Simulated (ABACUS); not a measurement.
# Electronic-structure run of SiC (part 2 of 2)

The same run, continued: SiC (P6₃mc, 4 atoms in the cell); Kohn-Sham DFT of a periodic cell, PBE, PseudoDojo NC SR 0.4.1 PBE standard, no spin polarisation (ABACUS 3.10.1); cutoff 1360.57 eV, 9×9×5 k-mesh, fermi-dirac of 0.05 eV. The structure derives from an entry of the Crystallography Open Database.

Geometry of the input (Å; fractional positions):
```
3.0760  0.0000  0.0000
-1.5380  2.6639  0.0000
0.0000  0.0000  5.0480
Si 0.6667  0.3333  0.5000
Si 0.3333  0.6667  0.0000
C  0.6667  0.3333  0.8850
C  0.3333  0.6667  0.3850
```

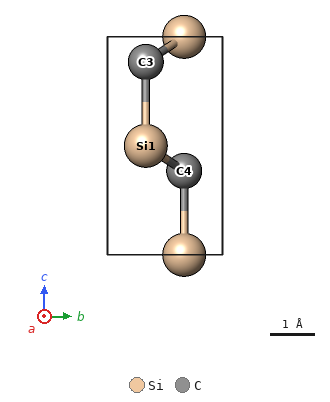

The input geometry (ball-and-stick view of the cell of the calculation, along the a axis; atoms are numbered from 1 in the order of the input).

**What the program printed, continued**
```
 LCAO ALGORITHM --------------- ION=   1  ELEC=   4--------------------------------

 Density error is 0.00140094990985
----------------------------------------------------------
     Energy           Rydberg                 eV
----------------------------------------------------------
 E_KohnSham     -41.0259833014       -558.1871389518
 E_Harris       -41.0158773342       -558.0496402146
 E_Fermi        0.8128480788         11.0593654803
----------------------------------------------------------

 LCAO ALGORITHM --------------- ION=   1  ELEC=   5--------------------------------

 Density error is 0.000384993535138
----------------------------------------------------------
     Energy           Rydberg                 eV
----------------------------------------------------------
 E_KohnSham     -41.0259879044       -558.1872015796
 E_Harris       -41.0261780777       -558.1897890196
 E_Fermi        0.8129460649         11.0606986490
----------------------------------------------------------

 LCAO ALGORITHM --------------- ION=   1  ELEC=   6--------------------------------

 Density error is 1.76951028282e-05
----------------------------------------------------------
     Energy           Rydberg                 eV
----------------------------------------------------------
 E_KohnSham     -41.0259879750       -558.1872025388
 E_Harris       -41.0259015639       -558.1860268566
 E_Fermi        0.8129955335         11.0613717043
----------------------------------------------------------

 LCAO ALGORITHM --------------- ION=   1  ELEC=   7--------------------------------

 Density error is 1.92436601126e-06
----------------------------------------------------------
     Energy           Rydberg                 eV
----------------------------------------------------------
 E_KohnSham     -41.0259879752       -558.1872025420
 E_Harris       -41.0259919336       -558.1872563988
 E_Fermi        0.8130000039         11.0614325267
----------------------------------------------------------

 LCAO ALGORITHM --------------- ION=   1  ELEC=   8--------------------------------

 Density error is 3.90240588849e-07
----------------------------------------------------------
     Energy           Rydberg                 eV
----------------------------------------------------------
 E_KohnSham     -41.0259879752       -558.1872025420
 E_Harris       -41.0259882257       -558.1872059500
 E_Fermi        0.8129999294         11.0614315135
----------------------------------------------------------

 LCAO ALGORITHM --------------- ION=   1  ELEC=   9--------------------------------

 Density error is 4.3340290936e-08
----------------------------------------------------------
     Energy           Rydberg                 eV
----------------------------------------------------------
 E_KohnSham     -41.0259879752       -558.1872025420
 E_KS(sigma->0) -41.0259879752       -558.1872025420
 E_Harris       -41.0259882359       -558.1872060898
 E_band         4.2375856668         57.6553108311
 E_one_elec     11.1826014223        152.1470978067
 E_Hartree      4.6863276439         63.7607586525
 E_xc           -15.1057278358       -205.5239710039
 E_Ewald        -41.7891892057       -568.5710879973
 E_entropy(-TS) -0.0000000000        -0.0000000000
 E_descf        0.0000000000         0.0000000000
 E_exx          0.0000000000         0.0000000000
 E_Fermi        0.8129999401         11.0614316585
----------------------------------------------------------

 charge density convergence is achieved
 final etot is -558.18720254 eV
 EFERMI = 11.061431659 eV

 STATE ENERGY(eV) AND OCCUPATIONS    NSPIN == 1
 1/36 kpoint (Cartesian) = 0.0000 0.0000 0.0000 (1184 pws)
       1       -5.85007     0.00493827
       2       -2.41533     0.00493827
       3        1.07849     0.00493827
       4        8.24760     0.00493827
       5        8.24760     0.00493827
       6        9.55837     0.00493827
       7        9.55837     0.00493827
       8        9.87425     0.00493827
       9        14.5513    2.40368e-33
      10        16.2834    2.17009e-48
      11        16.2846    2.11590e-48
      12        16.2846    2.11590e-48
      13        17.5781    1.23125e-59
      14        18.5292    6.74544e-68
      15        18.5292    6.74544e-68
      16        21.3432        0.00000
      17        21.3432        0.00000
      18        21.9505        0.00000

 2/36 kpoint (Cartesian) = -0.036122 0.020855 0.0000 (1179 pws)
       1       -5.65223      0.0296296
       2       -2.23483      0.0296296
       3        1.27735      0.0296296
       4        7.11738      0.0296296
       5        7.89529      0.0296296
       6        8.78285      0.0296296
       7        9.42381      0.0296296
       8        9.71776      0.0296296
       9        14.9787    2.80021e-36
      10        16.1684    1.29736e-46
      11        16.5497    6.32427e-50
      12        16.7526    1.09371e-51
      13        17.5999    4.77814e-59
      14        18.5884    1.24060e-67
      15        19.0711    7.95921e-72
      16        20.0169    4.84243e-80
      17        20.9451    4.19600e-88
      18        21.6952        0.00000

 3/36 kpoint (Cartesian) = -0.072244 0.041710 0.0000 (1173 pws)
       1       -5.04720      0.0296296
       2       -1.71736      0.0296296
       3        1.83752      0.0296296
       4        4.97466      0.0296296
       5        7.06738      0.0296296
       6        7.20985      0.0296296
       7        9.03169      0.0296296
       8        9.14257      0.0296296
       9        14.0222    5.68754e-28
      10        15.9594    8.47647e-45
      11        16.9728    1.33611e-53
      12        17.4756    5.73569e-58
      13        17.7778    1.36143e-60
      14        19.0455    1.32635e-71
      15        19.7999    3.71631e-78
      16        20.0985    9.47809e-81
      17        21.4864        0.00000
      18        21.6563        0.00000

 4/36 kpoint (Cartesian) = -0.10837 0.062565 0.0000 (1162 pws)
       1       -4.05817      0.0296296
       2       -1.02746      0.0296296
       3        2.26068      0.0296296
       4        3.41732      0.0296296
       5        5.17046      0.0296296
       6        6.61196      0.0296296
       7        8.05122      0.0296296
       8        8.60324      0.0296296
       9        13.0280    2.45675e-19
      10        14.6862    9.71338e-34
      11        17.1274    6.07253e-55
      12        17.3344    9.66834e-57
      13        18.3059    3.52328e-65
      14        19.6428    8.61620e-77
      15        20.8767    1.65015e-87
      16        21.7793        0.00000
      17        21.8784        0.00000
      18        23.5089        0.00000

 5/36 kpoint (Cartesian) = -0.14449 0.083420 0.0000 (1146 pws)
       1       -2.88909      0.0296296
       2      -0.938040      0.0296296
       3        1.72984      0.0296296
       4        3.52968      0.0296296
       5        4.14115      0.0296296
       6        6.28080      0.0296296
       7        6.80751      0.0296296
       8        8.34403      0.0296296
       9        12.4745    1.57648e-14
      10        14.1070    1.04265e-28
      11        16.9659    1.53416e-53
      12        17.0533    2.67044e-54
      13        19.1369    2.13528e-72
      14        19.9735    1.15378e-79
      15        20.4328    1.18227e-83
      16        22.3206        0.00000
      17        23.4630        0.00000
      18        25.9027        0.00000

 6/36 kpoint (Cartesian) = -0.036122 0.062565 0.0000 (1168 pws)
       1       -5.25122      0.0296296
       2       -1.88607      0.0296296
       3        1.65985      0.0296296
       4        5.76892      0.0296296
       5        6.87032      0.0296296
       6        7.93787      0.0296296
       7        8.92389      0.0296296
       8        9.37531      0.0296296
       9        15.4489    2.30292e-40
      10        15.5053    7.46133e-41
      11        16.7079    2.67132e-51
      12        17.2348    7.08296e-56
      13        17.7883    1.10426e-60
      14        18.3992    5.45615e-66
      15        19.7615    8.01554e-78
      16        20.1120    7.23883e-81
      17        20.6974    5.94759e-86
      18        21.9129        0.00000

[... levels at 30 further k points ...]

 correction force for each atom along direction 1 is -0.00336216
 correction force for each atom along direction 2 is 0.00264043
 correction force for each atom along direction 3 is -5.90294e-07
------------------------------------------------------------------------------------------
 TOTAL-FORCE (eV/Angstrom)
------------------------------------------------------------------------------------------
                       Si1         0.0000000000         0.0000000000         0.8224940612
                       Si2         0.0000000000         0.0000000000         0.8224940612
                        C1         0.0000000000         0.0000000000        -0.8224940612
                        C2         0.0000000000         0.0000000000        -0.8224940612
------------------------------------------------------------------------------------------

----------------------------------------------------------------
 TOTAL-STRESS (KBAR)
----------------------------------------------------------------
        95.8645995698         0.0000000000         0.0000000000
        -0.0000000000        95.8645995728         0.0000000000
         0.0000000000         0.0000000000        37.3574295863
----------------------------------------------------------------
 TOTAL-PRESSURE: 76.362210 KBAR

 --------------------------------------------
 !FINAL_ETOT_IS -558.1872025420277623 eV
 --------------------------------------------
```

**Standard output**
```
ABACUS v3.10.1

               Atomic-orbital Based Ab-initio Computation at UStc

 UNIFORM GRID DIM        : 40 * 40 * 64
 UNIFORM GRID DIM(BIG)   : 8 * 8 * 16
 ---------------------------------------------------------
 Self-consistent calculations for electrons
 ---------------------------------------------------------
 SPIN    KPOINTS         PROCESSORS  THREADS     NBASE
 1       36              4           4           52
 ---------------------------------------------------------
 Use Systematically Improvable Atomic bases
 ---------------------------------------------------------
 ELEMENT ORBITALS        NBASE       NATOM       XC
 Si      2s2p1d-7au      13          2
 C       2s2p1d-6au      13          2
 ---------------------------------------------------------
 Initial plane wave basis and FFT box
 ---------------------------------------------------------
 -------------------------------------------
 SELF-CONSISTENT :
 -------------------------------------------
 START CHARGE      : atomic
 ITER       ETOT/eV          EDIFF/eV         DRHO
 GE1     -5.54440337e+02   0.00000000e+00   2.6876e-01
 GE2     -5.57775758e+02  -3.33542063e+00   1.0961e-01
 GE3     -5.58185519e+02  -4.09760809e-01   2.5422e-02
 GE4     -5.58187139e+02  -1.62033313e-03   1.4009e-03
 GE5     -5.58187202e+02  -6.26277498e-05   3.8499e-04
 GE6     -5.58187203e+02  -9.59259140e-07   1.7695e-05
 GE7     -5.58187203e+02  -3.18029441e-09   1.9244e-06
 GE8     -5.58187203e+02  -1.83681168e-11   3.9024e-07
 GE9     -5.58187203e+02   0.00000000e+00   4.3340e-08
----------------------------------------------------------------
 TOTAL-STRESS (KBAR)
----------------------------------------------------------------
        95.8645995698         0.0000000000         0.0000000000
        -0.0000000000        95.8645995728         0.0000000000
         0.0000000000         0.0000000000        37.3574295863
----------------------------------------------------------------
 TOTAL-PRESSURE: 76.362210 KBAR
```

**File mulliken.txt**
```
 0
CALCULATE THE MULLIkEN ANALYSIS FOR EACH ATOM
 Total charge:	16
Decomposed Mulliken populations
0                             Zeta of Si              Spin 1
s                                      0              1.4369
s                                      1             -0.0264
SUM OVER M+Zeta                                       1.4105

pz                                     0              0.5289
px                                     0              0.5653
py                                     0              0.5539
SUM OVER M                                            1.6480
pz                                     1             -0.0629
px                                     1             -0.0496
py                                     1             -0.0394
SUM OVER M                                           -0.1520
SUM OVER M+Zeta                                       1.4961

dz^2                                   0              0.2059
dxz                                    0              0.1424
dyz                                    0              0.1258
dx^2-y^2                               0              0.1680
dxy                                    0              0.1826
SUM OVER M                                            0.8248
SUM OVER M+Zeta                                       0.8248

SUM OVER M+Zeta+L                                     3.7313

Total Charge on atom:                 Si              3.7313


1                             Zeta of Si              Spin 1
s                                      0              1.4185
s                                      1             -0.0302
SUM OVER M+Zeta                                       1.3882

pz                                     0              0.5272
px                                     0              0.5592
py                                     0              0.5454
SUM OVER M                                            1.6318
pz                                     1             -0.0693
px                                     1             -0.0511
py                                     1             -0.0305
SUM OVER M                                           -0.1509
SUM OVER M+Zeta                                       1.4809

dz^2                                   0              0.2070
dxz                                    0              0.1448
dyz                                    0              0.1251
dx^2-y^2                               0              0.1679
dxy                                    0              0.1902
SUM OVER M                                            0.8350
SUM OVER M+Zeta                                       0.8350

SUM OVER M+Zeta+L                                     3.7042

Total Charge on atom:                 Si              3.7042


2                              Zeta of C              Spin 1
s                                      0              1.5548
s                                      1              0.0107
SUM OVER M+Zeta                                       1.5655

pz                                     0              0.9446
px                                     0              0.8767
py                                     0              0.9351
SUM OVER M                                            2.7563
pz                                     1             -0.0423
px                                     1             -0.0545
py                                     1             -0.0173
SUM OVER M                                           -0.1141
SUM OVER M+Zeta                                       2.6422

dz^2                                   0              0.0172
dxz                                    0              0.0167
dyz                                    0              0.0126
dx^2-y^2                               0              0.0157
dxy                                    0              0.0161
SUM OVER M                                            0.0783
SUM OVER M+Zeta                                       0.0783

SUM OVER M+Zeta+L                                     4.2859

Total Charge on atom:                  C              4.2859


3                              Zeta of C              Spin 1
s                                      0              1.5612
s                                      1              0.0114
SUM OVER M+Zeta                                       1.5726

pz                                     0              0.9422
px                                     0              0.8754
py                                     0              0.9215
SUM OVER M                                            2.7391
pz                                     1             -0.0431
px                                     1             -0.0533
py                                     1             -0.0134
SUM OVER M                                           -0.1097
SUM OVER M+Zeta                                       2.6294

dz^2                                   0              0.0154
dxz                                    0              0.0160
dyz                                    0              0.0131
dx^2-y^2                               0              0.0154
dxy                                    0              0.0167
SUM OVER M                                            0.0766
SUM OVER M+Zeta                                       0.0766

SUM OVER M+Zeta+L                                     4.2786

Total Charge on atom:                  C              4.2786
```

**Key numbers**

| quantity | value |
| --- | --- |
| outcome | converged |
| space group (tolerance 0.01 Å) | P6₃mc (186) |
| electrons treated | 16 |
| free energy | −558.1872 eV |
| Fermi energy of the self-consistent step | 11.061 eV |
| gap on the k-point mesh | 2.33 eV |
| pressure | 7.64 GPa |
| largest force (length of the vector) | 0.822 eV/Å |
| hardware | 4 threads of AMD EPYC (Zen 3), 16 GiB of memory available, shared host |

Points of doubt noted for this run: home made orbitals.
